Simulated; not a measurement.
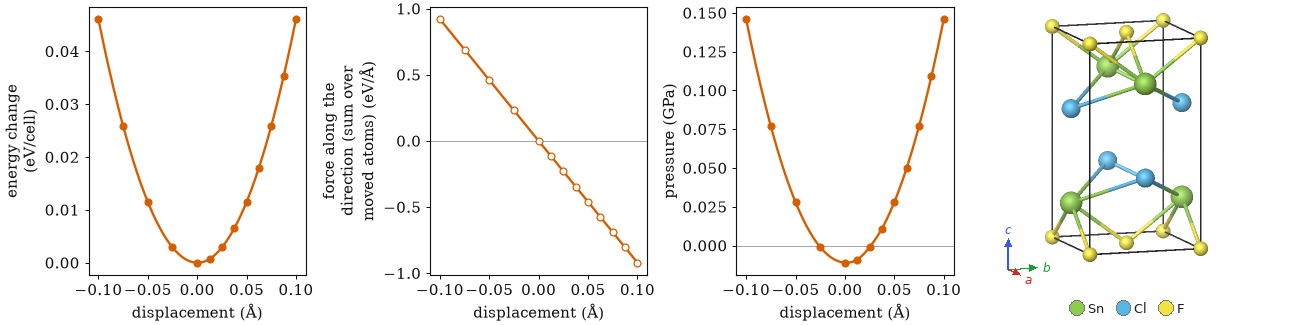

The figure shows the energy change, force along the direction (sum over moved atoms) and pressure against displacement for SnClF, space group P4/nmm (No. 129). The cell is drawn beside the plot.

The given structure:
```xyz
6
Lattice="3.9713 0.0000 0.0000 0.0000 3.9713 0.0000 0.0000 0.0000 7.2420" Properties=species:S:1:pos:R:3 pbc="T T T"
Sn    0.0000    1.9856    5.7642
Sn    1.9856    0.0000    1.4778
Cl    1.9856    0.0000    4.7163
Cl    0.0000    1.9856    2.5257
F     1.9856    1.9856    0.0000
F     0.0000    0.0000    0.0000
```

Calculation: all atoms of one element of a crystal moved along a line, all else fixed, by plane-wave density functional theory with PAW datasets, free energies less that of the undisturbed cell, pressure positive in compression; scalar-relativistic. Level: PBEsol, no spin polarisation.

- wave cutoff: 420 eV
- k mesh: 8×8×4
- occupations: Gaussian
- smearing width: 0.05 eV
- k shift: (0, 0, 0) (mesh steps)
- start: relaxed
- moved element: F
- direction: (0, 0, 1) (Cartesian unit vector)

The points at displacement −0.075, −0.025, 0.05 and 0.1 follow from computed ones by symmetry.

### Is the starting structure at a minimum along this coordinate?

Yes: the energy rises on both sides of the starting structure, which is therefore a minimum along this path.

### Read off the course of the force along the direction (sum over moved atoms).

It falls from 0.92 eV/Å at displacement −0.1000 Å to −0.92 eV/Å at 0.1000 Å, and changes sign near 0.000 Å.

### How does the pressure vary with displacement?

It goes from 0.146 GPa at displacement −0.1000 Å to 0.146 GPa at 0.1000 Å, not monotonically, with a low of −0.011 GPa at 0.0000 Å, and changes sign near −0.026 Å and 0.026 Å.

Time and hardware: 9 of the runs behind this (PBEsol single point; inputs of 6 atoms) took 26 to 35 s of wall time each (median 27 s), on one thread of Intel Xeon at 2.5 GHz (Skylake/Cascade Lake). Launch command: `dft run input.yaml --threads 1 --pin off --max-ram 2560MiB --backend cpu --events-out ev --progress --plain --runs-dir out`. The hosts were shared, so the times are rough. The program was a development build.
